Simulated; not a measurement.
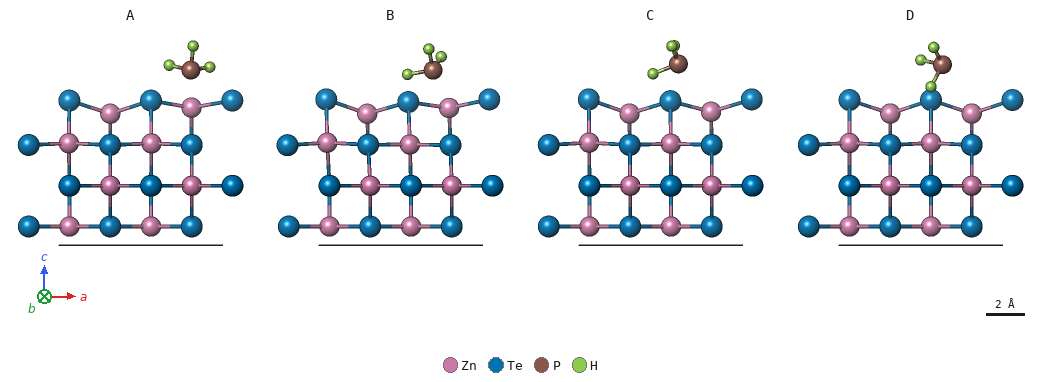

4 geometries from one constrained relaxation of a slab of composition Zn8Te8PH3 (cut from the F-43m phase), in shuffled order. A ball-and-stick model of the cell of the calculation, outlined in the plane, without the vacuum (origin shifted), seen along the b axis.

Case: 1 PH3 a cell, upright, over a hollow Zn-Zn-Te site. The slab is the (1 1 0) face of ZnTe with PH3 on it. 8 atoms are held fixed.

Method: DFT PBE+D3(BJ), scalar-relativistic, plane waves, PAW. Set-up: plane-wave cutoff 420 eV; k-point mesh 2 × 3 × 1; occupations gaussian; smearing width 0.05 eV; no spin polarisation; dipole correction; atoms relaxed in a fixed cell; force threshold 0.04 eV/Å; at most 100 steps.

### Order the frames from highest to lowest energy.

D, C, B, A. They are steps 0, 9, 17, 28, at +0.650 eV per cell of the calculation, +0.370 eV per cell of the calculation, +94.6 meV per cell of the calculation relative to the last. The largest move is that of an H atom, 3.68 Å within the plane. Largest moves by element: H 3.68 Å, P 1.63 Å, Zn 0.39 Å, Te 0.04 Å. The cell doesn't change. Among the contacts that change: P–Te 3.252 → 4.125 Å, Te–Zn 2.590 → 2.629 Å, Te–Zn 2.576 → 2.606 Å, H–P 1.453 → 1.424 Å. Bond angles that change, for instance: Zn–Te–Zn 94.3° → 104.0°, Zn–Te–Zn 90.4° → 99.2°, Te–Zn–Te 123.2° → 117.9°. Over 27 accepted moves (28 points after the start) the energy falls by 0.650 eV per cell of the calculation. Largest force component: 0.63 eV/Å at the start, 0.026 eV/Å at the end. 1 step only repeated the SCF at the same geometry.

Limits of the set-up: the periodic images lie only 6.1 Å apart, so the values are limited by the cell's size.

The PBE+D3(BJ) relaxation behind this (20 atoms in its input) needed 15 min of wall time on 4 threads of Arm Neoverse V2, with a peak memory of 3.1 GiB. Command: `dft run input.yaml --threads 4 --pin off --max-ram 10240MiB --backend cpu --events-out ev --progress --plain --runs-dir out`. The host was shared, so the time is rough. The program was a development build.
